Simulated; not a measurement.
# Monolayer Te2W: simulated STM

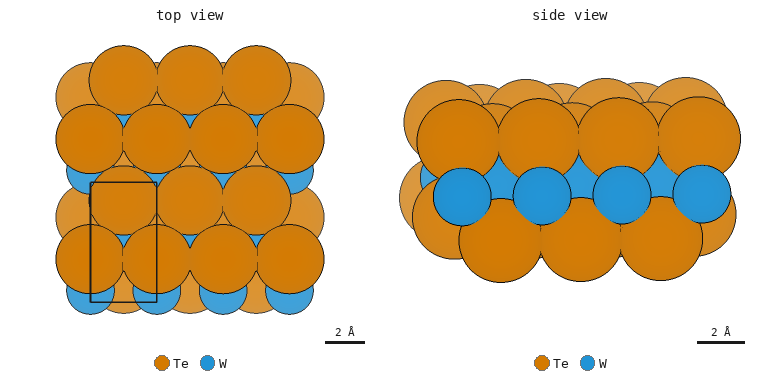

The relaxed structure from above and from the side.

Computed with an electronic-structure code, DFT PBE+D3(BJ), scalar-relativistic, plane waves, PAW. Cutoff 420 eV, 25 × 14 k-points, Gaussian smearing 0.05 eV, dipole correction. No spin polarisation. Spin–orbit coupling is left out; with Te and W it can shift levels and gaps. The run warns that the functional's potential is rough in the thin density of the vacuum, where the tip is; weak contrasts and barriers may feel it. On this mesh the free atoms still feel up to 0.08 eV/Å.

Tersoff–Hamann simulation (s-wave tip); biases are sample biases. Bias windows are sharp sums over the levels of the k mesh.

The calculation's input:

```yaml
crystal:
  lattice:
    - [3.4569544745, 0.0, 0.0]
    - [0.0, 6.2606504086, 0.0]
    - [0.0, 0.0, 22.1965186969]
  atoms:
    - { symbol: Te, position: [0.5, 0.1970780009, 0.4057082541] }
    - { symbol: Te, position: [0.0, 0.7077403914, 0.4330487683] }
    - { symbol: W, position: [0.0, 0.0995684012, 0.4958110384] }
    - { symbol: W, position: [0.5, 0.4575657553, 0.5041926091] }
    - { symbol: Te, position: [0.5, 0.8493928719, 0.5669559902] }
    - { symbol: Te, position: [0.0, 0.3600545795, 0.5942953508] }
basis:
  ecutwfc: 420.0
  fft_grid_basis: typed
kpoints:
  mp_grid: { grid: [25, 14, 1] }
hamiltonian:
  xc: pbe
  dispersion: d3bj
  pseudopotentials: { kind: paw }
scf:
  occupations: { method: gaussian, width: 0.05 }
output:
  forces: true
  eigenvalues: true
  band_densities:
    - { e_range: [-2.0, -1.0] }
    - { e_range: [-1.0, -0.5] }
    - { e_range: [-0.5, -0.25] }
    - { e_range: [-0.25, 0.0] }
    - { e_range: [0.0, 0.25] }
    - { e_range: [0.25, 0.5] }
    - { e_range: [0.5, 1.0] }
    - { e_range: [1.0, 1.5] }
  band_residual_tolerance: 1.0e-05
  write_potential: true
  elf: true
  write_density: true
  volumetric_format: npy
efield:
  axis: 3
  dipole_correction: true
  ramp_width: 0.04
checkpoint:
  read: start.run
  write: ck
  compress: false
  write_wavefunctions: false
  write_every: 100000
```

Run with:

```sh
dft run input.yaml --threads 2 --pin off --max-ram 4423MiB --backend cpu --events-out ev --progress --plain --runs-dir out
```

This step took 3.2 min on 2 threads of Intel(R) Xeon(R) Platinum 8259CL CPU @ 2.50GHz (Skylake/Cascade Lake) (shared host), peak memory 2 GiB; the relaxation before it isn't counted.

### 1. One image

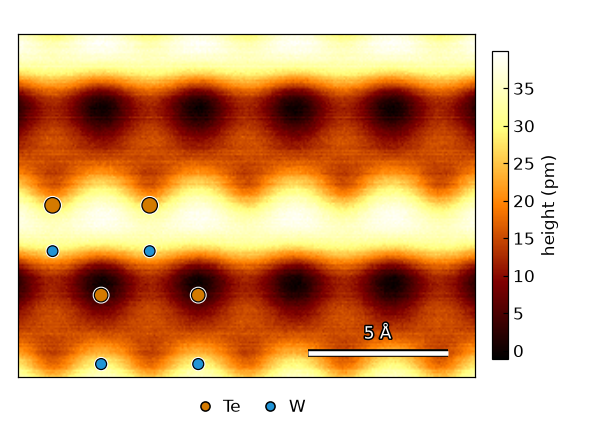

Constant-current image at a set point of 4.4 × 10⁻⁵ e/Å³ of this surface, sample bias +1.50 V. The atoms seen from above are drawn over one corner (deeper ones smaller). Noise was added to mimic a scan.

Which atoms or sites appear bright, which dark, and how strong is the contrast?

Answer. The brightest spots lie over points 1.8 Å to the side of the top Te atoms; the darkest points are over the Te atoms 0.6 Å below the top plane. The corrugation is 39 pm at a mean tip height of 3.5 Å.

### 2. Approach curves

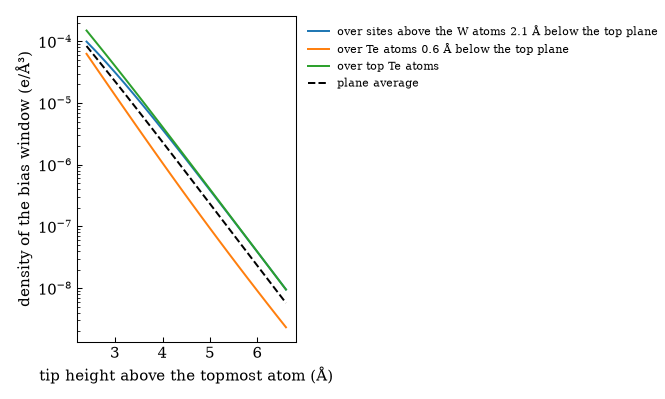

Approach curves over this surface at a sample bias of +0.50 V.

How fast does the current decay, and what apparent barrier height does that imply?

Answer. Near 4 Å the plane average falls as exp(−2.29 z/Å), a factor of 9.9 per ångström, which gives an apparent barrier of 5.0 eV (0.952 eV Å² times the slope squared). The vacuum level lies 4.37 eV above zero bias. The upper edge of the window lies 3.87 eV under it. The apparent barrier is above 3.87 eV. At 4 Å the 0.25 eV of states nearest the upper edge carry 88 % of the density. The value exceeds even the 4.37 eV between the vacuum level and the deepest states of the window, so their depth alone doesn't explain it. States away from the zone centre decay faster, since their momentum along the surface adds to the barrier, and that may account for the rest.

### 3. Barrier map

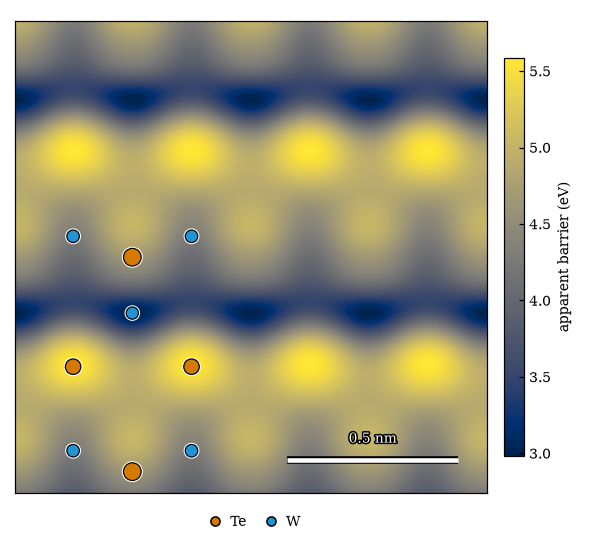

Map of the apparent barrier height, 0.952 eV Å² × (d ln I/dz)², 3.4 Å above this surface at −0.50 V; lighter colours are higher.

Where is the apparent barrier highest and lowest, and over what range?

Answer. It is highest, 5.6 eV, over the Te atoms 0.6 Å below the top plane, and lowest, 3.0 eV, over the sites above the W atoms 2.1 Å below the top plane. The vacuum level lies 4.37 eV above zero bias.

### 4. Bias series

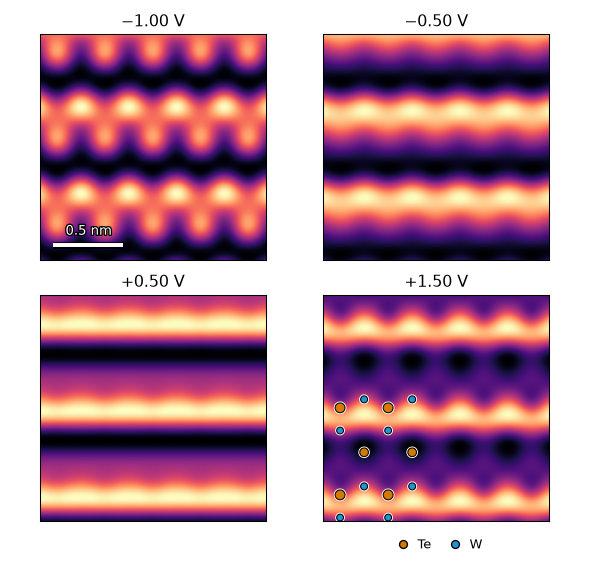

Constant-height images of this surface at 4 sample biases, each on its own colour scale; the last has the atoms seen from above drawn over one corner (deeper ones smaller).

How do the images change with bias?

Answer.
```tsv
bias	height (Å)	bright/dark	brightest over
−1.00 V	3.5	2.1	Te atoms 0.6 Å below the top plane
−0.50 V	3.5	3.3	Te atoms 0.6 Å below the top plane
+0.50 V	3.5	10	points 1.6 Å to the side of the top Te atoms
+1.50 V	3.5	2.2	points 1.8 Å to the side of the top Te atoms
```

The sheet has states at the Fermi level, so this model gives a current down to small biases. Its work function (top face) is 4.37 eV.
